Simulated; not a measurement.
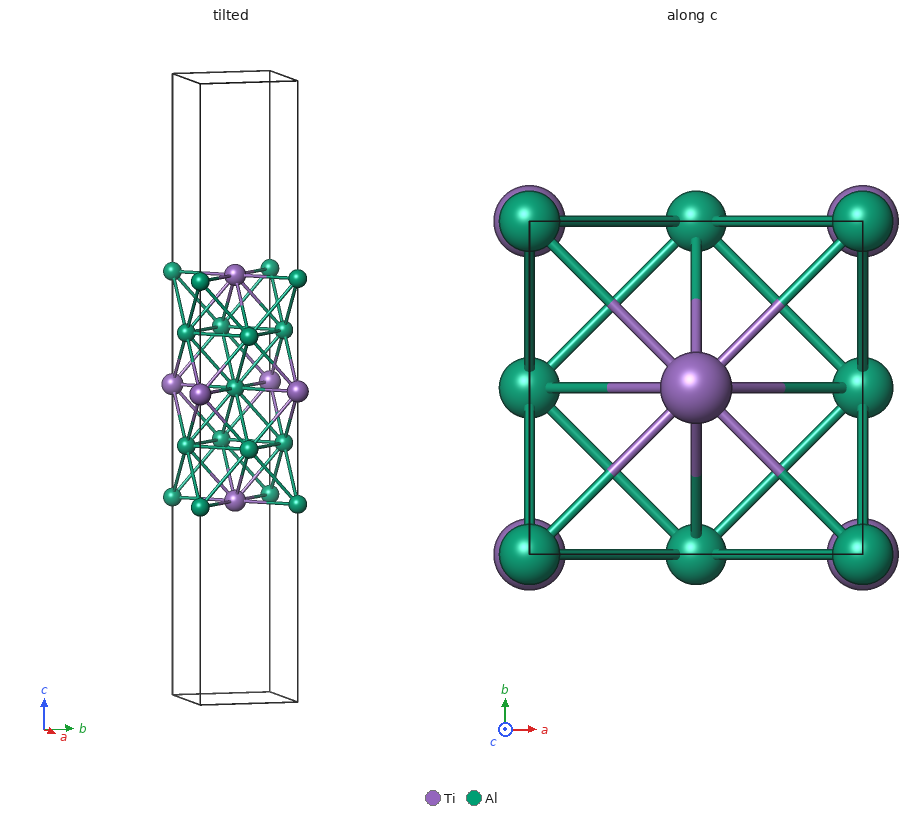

Drawn in the ball-and-stick manner and seen slightly off an axis and along the c axis. The edges of the simulation cell are marked. Cell: a = 3.824 Å, b = 3.824 Å, c = 23.564 Å, α = 90.00°, β = 90.00°, γ = 90.00°.

Summary of the structure:

Its composition is Ti₃Al₇. Cell content 3 Ti, 7 Al; Z = 1. Ti takes two kinds of site: 2h with eight Al at about 2.7 to 2.9 Å; 1b with twelve Al in a distorted cuboctahedral arrangement at about 2.7 to 2.9 Å. Al takes three kinds of site: 2g with four Ti and four Al (about 2.7 Å to Ti, 2.9 Å to Al); 4i with eight Al and four Ti in a distorted cuboctahedral arrangement (about 2.7 to 2.9 Å to Al, 2.9 Å to Ti); 1d with eight Al and four Ti in a distorted cuboctahedral arrangement (about 2.9 Å to Al, 2.7 Å to Ti). The contacts within bonding distance build Ti3Al7 layers parallel to (001).

The structure was taken from a structure based on an entry of the Materials Project, from which, or from its relaxed cell, a slab was cut. Earlier steps of the study may have refined or changed the cell and positions. The program was used for an electronic-structure calculation on it.
